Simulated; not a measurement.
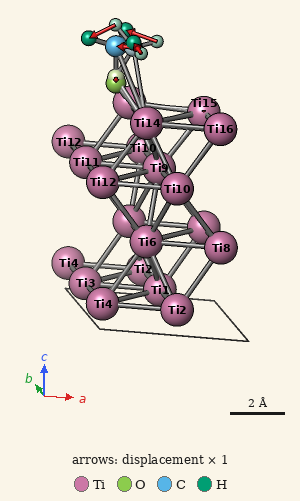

This is a constrained relaxation of a slab of composition Ti₁₆H₃CO (cut from the P6_3/mmc phase). The starting structure is drawn faded, the final one solid; red arrows show the displacements, at their true length.

Style: ball-and-stick. Shown: the cell of the calculation, outlined in the plane, without the vacuum (origin shifted), slightly off an axis.

Case: OCH3 put at a hollow Ti-Ti-Ti site. The slab is the (0 0 1) face of Ti with OCH3 on it. 8 atoms are held fixed.

Level of theory: DFT PBE, scalar-relativistic, plane waves, PAW. (plane-wave cutoff 420 eV; k-point mesh 6 × 6 × 1; occupations gaussian; smearing width 0.1 eV; no spin polarisation; dipole correction; atoms relaxed in a fixed cell; force threshold 0.03 eV/Å; at most 70 steps)

Q: Which element moves most?

A: Hydrogen: up to 1.34 Å, against 0.70 Å for carbon.

Q: What did the optimiser do to the structure, and how much energy did it gain?

A: Over 13 geometry steps the energy falls by 0.535 eV per cell of the calculation. Largest force component left free by the constraints: 2.4 eV/Å at the start, 0.014 eV/Å at the end. The forces were under the threshold at step 11 (counted from 0), but the run went on from there. The largest move is that of an H atom, 1.34 Å at 78° to the normal (+c side). By element the largest moves are H 1.34 Å, C 0.70 Å, O 0.23 Å, Ti 0.10 Å. The cell stays as it was. Some distances before and after: C–Ti 2.952 → 3.163 Å, O–Ti 2.265 → 2.102 Å, Ti–Ti 2.749 → 2.694 Å, Ti–Ti 2.938 → 2.990 Å. Bond angles that change, for instance: Ti–O–C 152.6° → 125.2°, Ti–O–C 104.3° → 125.2°, Ti–O–Ti 80.9° → 90.1°.

Limits of the set-up: the cell has an odd number of electrons but was run without spin polarisation; the periodic images lie only 5.9 Å apart, so the values are limited by the cell's size.

Cost: the PBE relaxation behind this (21 atoms in its input) needed 8.1 min of wall time on 4 threads of Intel Xeon 6975P-C (Granite Rapids), with a peak memory of 3.2 GiB. Command: `dft run input.yaml --threads 4 --pin off --max-ram 10240MiB --backend cpu --events-out ev --progress --plain --runs-dir out`. The host was shared, and the program was a development build.
